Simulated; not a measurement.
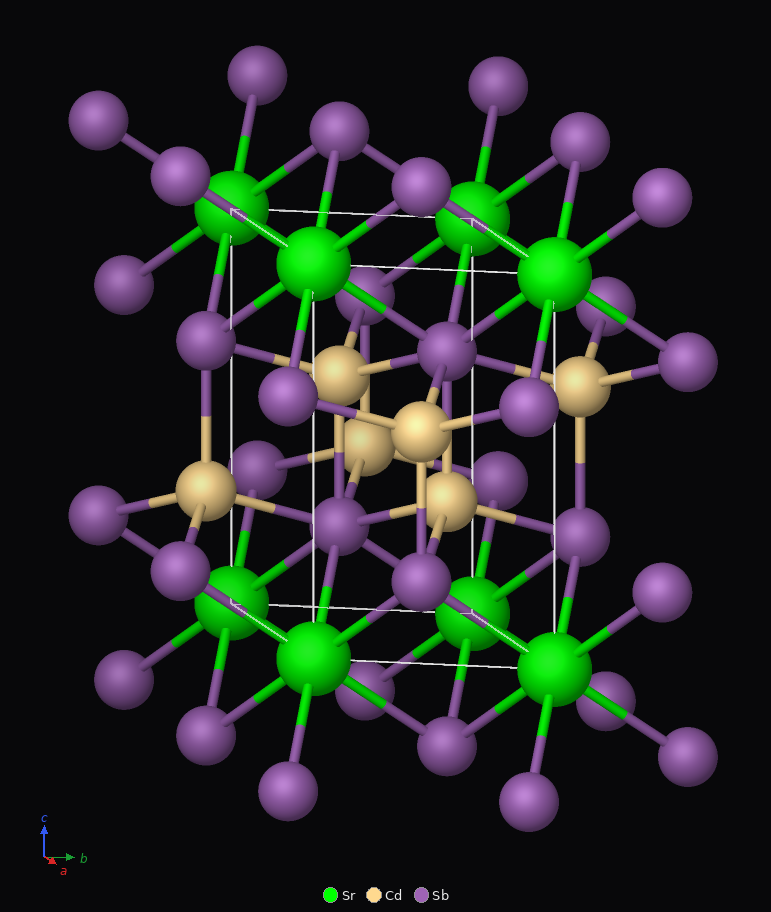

Drawn in the ball-and-stick manner and seen slightly off an axis. The outline marks the simulation cell. Bonded atoms from the next cells complete the picture.

```
CELL_PARAMETERS angstrom
2.37685 4.11683 0.00000
-2.37685 4.11683 0.00000
0.00000 0.00000 7.89626
ATOMIC_POSITIONS crystal
Sr 0.00000 0.00000 0.00000
Cd 0.33330 0.33340 0.63080
Cd 0.66670 0.66660 0.36920
Sb 0.33330 0.33340 0.25080
Sb 0.66670 0.66660 0.74920
```

Electronic-structure method: DFT, PAW plane waves, PBE. Parameters: E_cut = 420 eV, an 8×8×5 mesh of k-points, Fermi-Dirac smearing of 0.1 eV, no spin polarisation.

Question: What does a Bader analysis give?

Answer: Sr +1.37 e; Cd +0.27 e; Sb -0.96 e.

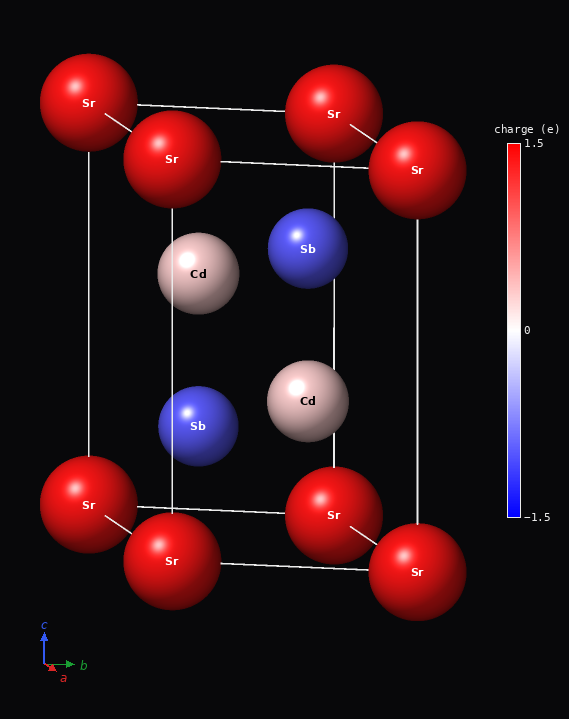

The atoms coloured by those charges.

About the cell: it is a structure as deposited in the Crystallography Open Database, scaled to 102.9 % of the listed volume, and it is unrelaxed. It was run through an electronic-structure code as a DFT input.

The run behind this (5 atoms in its input) needed 57 s of wall time on one thread (processor not recorded). The program was a development build.
